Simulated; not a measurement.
Cell and atoms:

```xyz
8
Lattice="3.9025 0.0000 0.0000 0.0000 3.9025 0.0000 0.0000 0.0000 3.9025" Properties=species:S:1:pos:R:3 pbc="T T T"
Al    0.0000    0.0000    0.0000
N     1.9513    0.0000    0.0000
Al    0.0000    1.9513    1.9513
N     1.9513    1.9513    1.9513
Al    1.9513    0.0000    1.9513
N     0.0000    0.0000    1.9513
Al    1.9513    1.9513    0.0000
N     0.0000    1.9513    0.0000
```

Interpret the file: composition, symmetry and coordination.

Answer. The formula is AlN. The lattice is face-centred cubic and the space group Fm-3m (No. 225). Prototype: rock salt (NaCl type). In the cell are 4 Al, 4 N, which makes 4 formula units. Al is coordinated by six N in an octahedral arrangement at 1.95 Å. N is coordinated by six Al in an octahedral arrangement at 1.95 Å. The bonds build a three-dimensional framework.

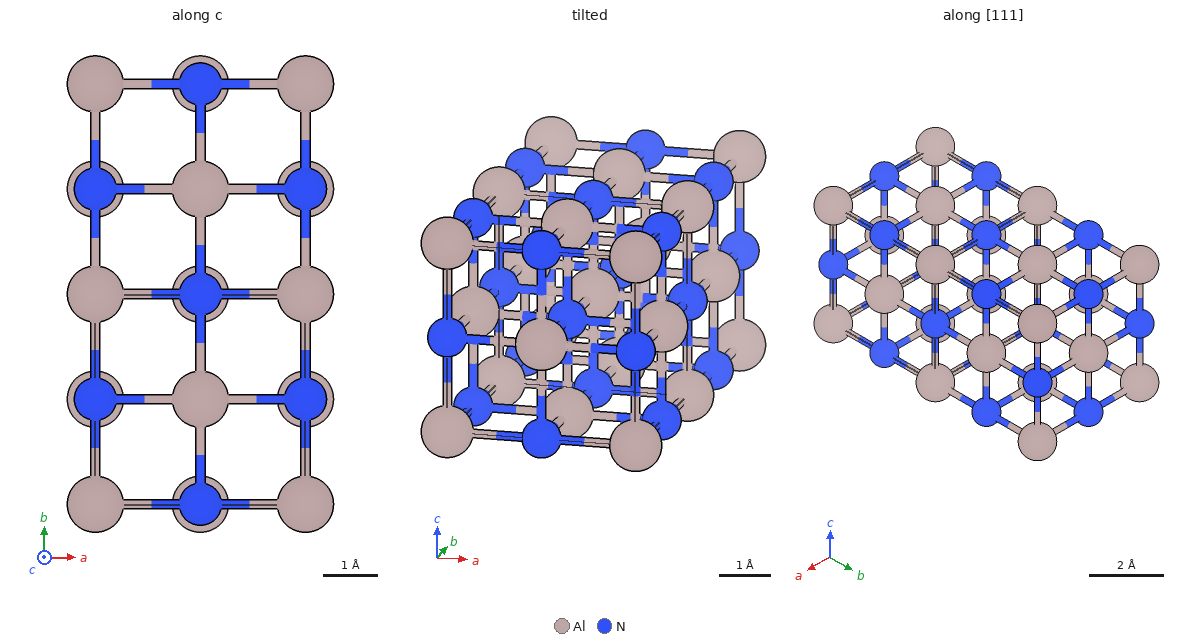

A ball-and-stick rendering, viewed along the c axis, slightly off an axis and along [111]. A block of 1×2×1 cells is shown, with one conventional unit cell in solid outline. Colours: aluminium light grey, nitrogen blue.

The model was built from a structure as deposited in the Crystallography Open Database. The cell was then strained or its atoms displaced on purpose. An electronic-structure calculation with the program was run on it.

At this level of theory the cell isn't at rest (compressed, at 34 GPa), so its distances can differ from those at equilibrium, the more so the softer the solid.

Time and hardware: the run behind this (2 atoms in its input) needed 4.5 s on one thread (processor not recorded). The program was a development build.
